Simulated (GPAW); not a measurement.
# MnO (Fm-3m) in GPAW: notebook

The runs below take MnO through single point, with r2SCAN+U.

Everything below comes from runs of GPAW 26.7.0. Logs are shortened: lines on timing, memory, paths and dates and some standing lists are left out, and cuts for length are marked. The log counts tension as positive stress, the text compression.

## 1. Starting point

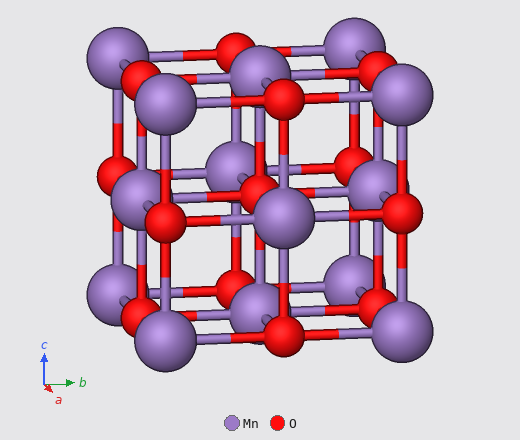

The structure, seen slightly off an axis (manganese light purple, oxygen red).

## 2. Single point, r2SCAN+U, collinear spin, ferromagnetic start

run.py reads:

```python
from ase.dft.bandgap import bandgap
from ase.io import read, write
from ase.units import GPa
from gpaw import GPAW, PW

atoms = read('POSCAR')
atoms.set_initial_magnetic_moments([4.0, 0.0])

calc = GPAW(mode=PW(800),
            xc='MGGA_X_R2SCAN+MGGA_C_R2SCAN',
            kpts={'size': (7, 7, 7), 'gamma': True},
            occupations={'name': 'fermi-dirac', 'width': 0.05},
            setups={'Mn': ':d,2.0'},
            nbands=21,
            convergence={'density': 1e-05, 'energy': 1e-05},
            maxiter=150,
            txt='gpaw.txt')
atoms.calc = calc
energy = atoms.get_potential_energy()
forces = atoms.get_forces()
stress = atoms.get_stress()
calc.write('gs.gpw')
write('result.traj', atoms)
print(f'Energy: {energy:.6f} eV')
print('Forces (eV/A):')
print(forces.round(4))
print('Stress (GPa):', (stress / GPa).round(3))
print('Moments:', calc.get_magnetic_moments().round(3))
print('Fermi level:', round(calc.get_fermi_level(), 4), 'eV')
print(f'Gap: {bandgap(calc)[0]:.4f} eV, direct: {bandgap(calc, direct=True)[0]:.4f} eV')
```

POSCAR reads:

```
MnO
1.0
    0.0000000000      2.2220003300      2.2220003300
    2.2220003300      0.0000000000      2.2220003300
    2.2220003300      2.2220003300      0.0000000000
Mn O
1 1
Direct
    0.0000000000      0.0000000000      0.0000000000
    0.5000000000      0.5000000000      0.5000000000
```

Potentials or basis: GPAW PAW data sets (gpaw-data 1.2.1), pw.

Started as:

```
$ OMP_NUM_THREADS=1 python run.py
```

gpaw.txt:

```text
__  _  _
 | _ |_)|_||  |
 |__||  | ||/\| - 26.7.0

Input parameters:
  mode=PW(ecut=800.0),
  convergence={'density': 1e-05, 'energy': 1e-05},
  kpts=MonkhorstPack(size=(7, 7, 7), gamma=True),
  maxiter=150,
  nbands=21,
  occupations=Occupations(name='fermi-dirac', width=0.05),
  setups={'Mn': ':d,2.0'},
  xc=XC(name='MGGA_X_R2SCAN+MGGA_C_R2SCAN')

Diagonalizing LCAO Hamiltonian
Converting LCAO to pw mode

              O

       Mn

Atoms  # Å, Bohr magnetons
|   | symbol |        x |        y |        z |    initial magnetic moments |
|---|--------|----------|----------|----------|-----------------------------|
| 0 |     Mn | 0.000000 | 0.000000 | 0.000000 | ( 0.0000,  0.0000,  4.0000) |
| 1 |      O | 2.222000 | 2.222000 | 2.222000 | ( 0.0000,  0.0000,  0.0000) |

Unit cell  # Å
| periodic |        x |        y |        z |  lengths |    angles |
|----------|----------|----------|----------|----------|-----------|
|      yes | 0.000000 | 2.222000 | 2.222000 | 3.142383 | 60.000000 |
|      yes | 2.222000 | 0.000000 | 2.222000 | 3.142383 | 60.000000 |
|      yes | 2.222000 | 2.222000 | 0.000000 | 3.142383 | 60.000000 |

Number of symmetries: 48
Symmetry operations  # r_c * U_cc + t_c -> r_c
|    | kind |            matrix            |
|----|------|------------------------------|
|  0 |  σ   |  1, 0, 0,  1, 0,-1,  1,-1, 0 |
|  1 |  C2  |  1, 0, 0,  1,-1, 0,  1, 0,-1 |
|  2 |  E   |  1, 0, 0,  0, 1, 0,  0, 0, 1 |
|  3 |  σ   |  1, 0, 0,  0, 0, 1,  0, 1, 0 |
|  4 |  C4  |  1, 0,-1,  1, 0, 0,  1,-1, 0 |
|  5 |  S6  |  1, 0,-1,  1,-1, 0,  1, 0, 0 |
|  6 |  σ   |  1, 0,-1,  0, 1,-1,  0, 0,-1 |
|  7 |  C3  |  1, 0,-1,  0, 0,-1,  0, 1,-1 |
|  8 |  S6  |  1,-1, 0,  1, 0, 0,  1, 0,-1 |
|  9 |  C4  |  1,-1, 0,  1, 0,-1,  1, 0, 0 |
| 10 |  C3  |  1,-1, 0,  0,-1, 1,  0,-1, 0 |
| 11 |  σ   |  1,-1, 0,  0,-1, 0,  0,-1, 1 |
| 12 |  σ   |  0, 1, 0,  1, 0, 0,  0, 0, 1 |
| 13 |  C4  |  0, 1, 0,  0, 1,-1, -1, 1, 0 |
| 14 |  C3  |  0, 1, 0,  0, 0, 1,  1, 0, 0 |
| 15 |  S6  |  0, 1, 0, -1, 1, 0,  0, 1,-1 |
| 16 |  C2  |  0, 1,-1,  1, 0,-1,  0, 0,-1 |
| 17 |  σ   |  0, 1,-1,  0, 1, 0, -1, 1, 0 |
| 18 |  S4  |  0, 1,-1,  0, 0,-1,  1, 0,-1 |
| 19 |  C4  |  0, 1,-1, -1, 1, 0,  0, 1, 0 |
| 20 |  C3  |  0, 0, 1,  1, 0, 0,  0, 1, 0 |
| 21 |  σ   |  0, 0, 1,  0, 1, 0,  1, 0, 0 |
| 22 |  S6  |  0, 0, 1,  0,-1, 1, -1, 0, 1 |
| 23 |  C4  |  0, 0, 1, -1, 0, 1,  0,-1, 1 |
| 24 |  S4  |  0, 0,-1,  1, 0,-1,  0, 1,-1 |
| 25 |  C3  |  0, 0,-1,  0, 1,-1,  1, 0,-1 |
| 26 |  C2  |  0, 0,-1,  0,-1, 0, -1, 0, 0 |
| 27 |  S6  |  0, 0,-1, -1, 0, 0,  0,-1, 0 |
| 28 |  S4  |  0,-1, 1,  1,-1, 0,  0,-1, 0 |
| 29 |  C4  |  0,-1, 1,  0, 0, 1, -1, 0, 1 |
| 30 |  C2  |  0,-1, 1,  0,-1, 0,  1,-1, 0 |
| 31 |  σ   |  0,-1, 1, -1, 0, 1,  0, 0, 1 |
| 32 |  C3  |  0,-1, 0,  1,-1, 0,  0,-1, 1 |
| 33 |  S6  |  0,-1, 0,  0, 0,-1, -1, 0, 0 |
| 34 |  S4  |  0,-1, 0,  0,-1, 1,  1,-1, 0 |
| 35 |  C2  |  0,-1, 0, -1, 0, 0,  0, 0,-1 |
| 36 |  C2  | -1, 1, 0,  0, 1, 0,  0, 1,-1 |
| 37 |  S6  | -1, 1, 0,  0, 1,-1,  0, 1, 0 |
| 38 |  S4  | -1, 1, 0, -1, 0, 1, -1, 0, 0 |
| 39 |  C3  | -1, 1, 0, -1, 0, 0, -1, 0, 1 |
| 40 |  S6  | -1, 0, 1,  0, 0, 1,  0,-1, 1 |
| 41 |  C2  | -1, 0, 1,  0,-1, 1,  0, 0, 1 |
| 42 |  C3  | -1, 0, 1, -1, 1, 0, -1, 0, 0 |
| 43 |  S4  | -1, 0, 1, -1, 0, 0, -1, 1, 0 |
| 44 |  C2  | -1, 0, 0,  0, 0,-1,  0,-1, 0 |
| 45 |  i   | -1, 0, 0,  0,-1, 0,  0, 0,-1 |
| 46 |  σ   | -1, 0, 0, -1, 1, 0, -1, 0, 1 |
| 47 |  C2  | -1, 0, 0, -1, 0, 1, -1, 1, 0 |

BZ-sampling:
  Number of BZ points: 343
  Number of IBZ points: 20

  Monkhorst-Pack size: [7, 7, 7]
  Monkhorst-Pack shift: [0, 0, 0]

K-points  # in reciprocal-cell coordinates
|     |                                coordinates |     weight |
|-----|--------------------------------------------|------------|
|   0 | (  0.00000000,   0.00000000,   0.00000000) | 0.00291545 |
|   1 | (  0.14285714,   0.14285714,   0.00000000) | 0.01749271 |
|   2 | (  0.14285714,   0.14285714,   0.14285714) | 0.02332362 |
|   3 | (  0.28571429,   0.14285714,   0.14285714) | 0.03498542 |
|   4 | (  0.28571429,   0.28571429,   0.00000000) | 0.01749271 |
|   5 | (  0.28571429,   0.28571429,   0.14285714) | 0.06997085 |
|   6 | (  0.28571429,   0.28571429,   0.28571429) | 0.02332362 |
|   7 | (  0.42857143,  -0.28571429,  -0.28571429) | 0.03498542 |
|   8 | (  0.42857143,   0.28571429,  -0.42857143) | 0.13994169 |
|   9 | (  0.42857143,   0.28571429,  -0.28571429) | 0.06997085 |
| ... |                                            |            |
|  19 | (  0.42857143,   0.42857143,   0.42857143) | 0.02332362 |

Plane wave coefficients: 1143
Cutoff: 800.0 eV

Spin-components: 2 (collinear spins)
Bands:           21
Projectors:      11
Spin-degeneracy: 1
Datatype:        complex128

Parallelization:
  kpt:    1
  domain: 1
  band:   1

Density:
  Valence electrons: 21.0
  Components: 2
  Grid points: [21 21 21]
  Charge: 0.0  # |e|

Potential:
  Grid points: [21 21 21]

species:
  Mn:
    name:    Manganese
    Z:       25.0
    valence: 15
    core:    10
    charge:  0.0  # [|e|]
    Hubbard: {U: 2.0,  # eV
              l: 2,
              scale: True}
    compensation charges:
      type: gauss
      rc: 0.38  # [Å]
      lmax: 2
    cutoffs:
      filter: 2.14  # [Å]
      core: 0.86  # [Å]
    projectors
    | kind |    occ | energy [eV] | rcut [Å] |
    |------|--------|-------------|----------|
    |   3s |  2.000 |     -85.859 |    1.275 |
    |   4s |  2.000 |      -5.106 |    1.275 |
    |   3p |  6.000 |     -54.597 |    1.281 |
    |   4p |  0.000 |      -1.371 |    1.281 |
    |   3d |  5.000 |      -6.771 |    1.138 |
    |    d |        |      20.441 |    1.138 |

    Using partial waves for Mn as LCAO basis

  O:
    name:    Oxygen
    Z:       8.0
    valence: 6
    core:    2
    charge:  0.0  # [|e|]
    compensation charges:
      type: gauss
      rc: 0.21  # [Å]
      lmax: 2
    cutoffs:
      filter: 1.17  # [Å]
      core: 0.83  # [Å]
    projectors
    | kind |    occ | energy [eV] | rcut [Å] |
    |------|--------|-------------|----------|
    |   2s |  2.000 |     -23.961 |    0.688 |
    |   2p |  4.000 |      -9.029 |    0.598 |
    |    s |        |       3.251 |    0.688 |
    |    p |        |      18.182 |    0.598 |
    |    d |        |       0.000 |    0.619 |

    Using partial waves for O as LCAO basis

Reference energy: -33554.940374  # eV

eigensolver:
  PPCG
  Converge bands: occupied
  niter=2

density mixing:
  MSR1-Mixer
  Pratt-step length: 0.05
  Maximum mixing coefficient: 0.75
  Old densities: 10
  SVD Regularization: 0.005
  Good broyden scale: 1.0
  Trust region scale: 1.0
  Backstep threshold: 4.0
  History deletion threshold: 6.0
  Fourier metric: weight=20.0, sigma=0.015

occupation numbers:
  Fermi-Dirac:
    width: 0.0500  # eV

poisson solver:
  ecut: 6400.0  # eV

xc functional:
  name: MGGA_X_R2SCAN+MGGA_C_R2SCAN with 2 nearest neighbor stencil

convergence criteria:
- Maximum integral of absolute [dens]ity change: 1e-05 electrons / valence electron
- Maximum [total energy] change in last 3 cyles: 1e-05 eV / valence electron
- Maximum integral of absolute [eigenst]ate change: 4e-08 eV^2 / valence electron
maximum number of iterations: 150

SCF iterations
|iter     | |      energy | eigst |  dens |  magmom |
|---------|-|-------------|-------|-------|---------|
|iter:   1| |  -30.216113 | +0.15 |       |  +4.0033|
|iter:   2| |  -24.440325 | -1.62 | -0.87 |  +4.0531|
|iter:   3| |  -26.423381 | -1.11 | -0.87 |  +4.8189|
|iter:   4| |  -24.620528 | -1.05 | -0.89 |  +4.7491|
|iter:   5| |  -24.407440 | -2.08 | -1.35 |  +4.7789|
|iter:   6| |  -24.433981 | -2.80 | -1.62 |  +5.0209|
|iter:   7| |  -24.433585 | -4.52 | -2.32 |  +5.0000|
|iter:   8| |  -24.433733 | -4.81 | -2.97 |  +5.0005|
|iter:   9| |  -24.433740c| -6.09 | -3.60 |  +4.9999|
|iter:  10| |  -24.433741c| -6.77 | -4.04 |  +5.0000|
|iter:  11| |  -24.433741c| -8.35c| -4.77 |  +5.0000|
|iter:  12| |  -24.433741c| -7.74c| -5.10c|  +5.0000|

Converged in 12 steps
Energy contributions relative to reference atoms: (reference = -33554.940374)

Energy contributions:
  Kinetic:          35.762833
  Coulomb:         -29.723072
  Zero:              0.227890
  External:          0.000000
  Xc:              -30.701338
  Entropy:          -0.000106
  Spinorbit:         0.000000
  ----------------------------
  Free energy:     -24.433794
  Extrapolated:    -24.433741

dipole moment: (-9.617493, -9.617493, -9.617493)  # |e|*Ang

Total magnetic moment: (0.000000, 0.000000, 5.000002)

Local magnetic moments
|        x |        y |        z |
|----------|----------|----------|
| 0.000000 | 0.000000 | 4.513271 |  # Mn   0
| 0.000000 | 0.000000 | 0.167112 |  # O    1

Fermi level: 7.780
Eigenvalues  # (at kpt = [0.000, 0.000, 0.000])
| band index |      eig [eV] | occ [0-1] |      eig [eV] | occ [0-1] |
|------------|---------------|-----------|---------------|-----------|
|          0 |       -76.741 |     1.000 |       -70.164 |     1.000 |
|        ... |               |           |               |           |
|          3 |       -44.293 |     1.000 |       -37.780 |     1.000 |
|          4 |       -13.156 |     1.000 |       -12.701 |     1.000 |
|          5 |         3.620 |     1.000 |         4.704 |     1.000 |
|          6 |         3.620 |     1.000 |         4.704 |     1.000 |
|          7 |         3.620 |     1.000 |         4.704 |     1.000 |
|          8 |         3.997 |     1.000 |         9.720 |     0.000 |
|          9 |         3.997 |     1.000 |        10.932 |     0.000 |
|         10 |         4.235 |     1.000 |        10.932 |     0.000 |
|         11 |         4.235 |     1.000 |        10.932 |     0.000 |
|         12 |         4.235 |     1.000 |        11.694 |     0.000 |
|         13 |         7.914 |     0.063 |        11.694 |     0.000 |
|         14 |        22.760 |     0.000 |        23.659 |     0.000 |
|         15 |        24.764 |     0.000 |        27.427 |     0.000 |
|         16 |        24.764 |     0.000 |        27.427 |     0.000 |
|         17 |        24.764 |     0.000 |        27.427 |     0.000 |
|        ... |               |           |               |           |
|         20 |        28.581 |     0.000 |        31.742 |     0.000 |

Gap: 0.446 eV
Transition (v -> c):
  (s=0, k=19, n=12, [0.43, 0.43, 0.43]) -> (s=0, k=0, n=13, [0.00, 0.00, 0.00])
Direct/indirect transitions are different
Direct gap: 3.210 eV
Transition at: (s=1->0, k=0, n=7, [0.00, 0.00, 0.00])

Forces  # eV/Ang
|        x |       y |       z |
|----------|---------|---------|
|  0.00000 | 0.00000 | 0.00000 |  # Mn   0
| -0.00000 | 0.00000 | 0.00000 |  # O    1

Stress tensor  # eV/Ang^3
|         x |         y |         z |
|-----------|-----------|-----------|
| -0.033978 | -0.000000 |  0.000000 |
| -0.000000 | -0.033978 | -0.000000 |
|  0.000000 | -0.000000 | -0.033978 |

# Writing to gs.gpw (mode='')
```

Wall time 3 min (1 thread of Intel Xeon Platinum 8259CL at 2.50GHz (Skylake/Cascade Lake), shared host); peak memory 0.26 GiB.

What came out:

```yaml
Free_energy: -24.4338 eV
Pressure: 5.4 GPa
Band_gap_on_the_k_mesh: 0.45 eV, indirect (least direct gap 3.21 eV)
Net_moment: 5.00 μB per cell
Site_moments: Mn +4.51; O +0.17 μB
```

Levels at points of the mesh, in eV from the valence-band top:
Spin up:
```tsv
k point	band 9	band 10	band 11	band 12	band 13	band 14	band 15	band 16	band 17
(0.00, 0.00, 0.00)	-3.47	-3.47	-3.23	-3.23	-3.23	0.45	15.29	17.30	17.30
```
Spin down:
| k point | band 6 | band 7 | band 8 | band 9 | band 10 | band 11 |
| --- | --- | --- | --- | --- | --- | --- |
| (0.00, 0.00, 0.00) | -2.76 | -2.76 | -2.76 | 2.25 | 3.46 | 3.46 |

Caveat: the PAW data sets were made with another functional, which shifts forces and pressure a little; an odd mesh through Γ misses points on the zone boundary, where band edges often lie; a cell with one magnetic atom can't hold antiferromagnetic order, which such compounds often take.

## 3. Single point, r2SCAN+U, collinear spin, ferromagnetic start

run.py, as its differences from that of step 2:

```diff
@@ -5,3 +5,3 @@
 
-atoms = read('POSCAR')
+atoms = read('MnO.xyz')
 atoms.set_initial_magnetic_moments([4.0, 0.0])
@@ -12,3 +12,3 @@
             occupations={'name': 'fermi-dirac', 'width': 0.05},
-            setups={'Mn': ':d,2.0'},
+            setups={'Mn': ':d,3.0'},
             nbands=21,
```

MnO.xyz reads:

```xyz
2
Lattice="0.0000000000 2.2220003300 2.2220003300 2.2220003300 0.0000000000 2.2220003300 2.2220003300 2.2220003300 0.0000000000" Properties=species:S:1:pos:R:3 pbc="T T T"
Mn     0.0000000000      0.0000000000      0.0000000000
O      2.2220003300      2.2220003300      2.2220003300
```

Potentials or basis: GPAW PAW data sets (gpaw-data 1.2.1), pw.

Started as:

```
$ OMP_NUM_THREADS=1 python run.py
```

Wall time 2.9 min (1 thread of Intel Xeon Platinum 8259CL at 2.50GHz (Skylake/Cascade Lake), shared host); peak memory 0.26 GiB.

Results (log left out):

- Free energy: -24.4333 eV
- Pressure: 6.2 GPa
- Band gap on the k mesh: 0.72 eV, indirect (least direct gap 3.23 eV)
- Net moment: 5.00 μB per cell
- Site moments: Mn +4.54; O +0.15 μB

Levels at points of the mesh, in eV from the valence-band top:
Spin up:
| k point | band 11 | band 12 | band 13 | band 14 | band 15 | band 16 |
| --- | --- | --- | --- | --- | --- | --- |
| (0.00, 0.00, 0.00) | -2.94 | -2.94 | -2.94 | 0.72 | 15.54 | 17.41 |
Spin down:
| k point | band 6 | band 7 | band 8 | band 9 | band 10 | band 11 |
| --- | --- | --- | --- | --- | --- | --- |
| (0.00, 0.00, 0.00) | -2.51 | -2.51 | -2.51 | 2.50 | 4.19 | 4.19 |

Caveat: the PAW data sets were made with another functional, which shifts forces and pressure a little; an odd mesh through Γ misses points on the zone boundary, where band edges often lie; a cell with one magnetic atom can't hold antiferromagnetic order, which such compounds often take.
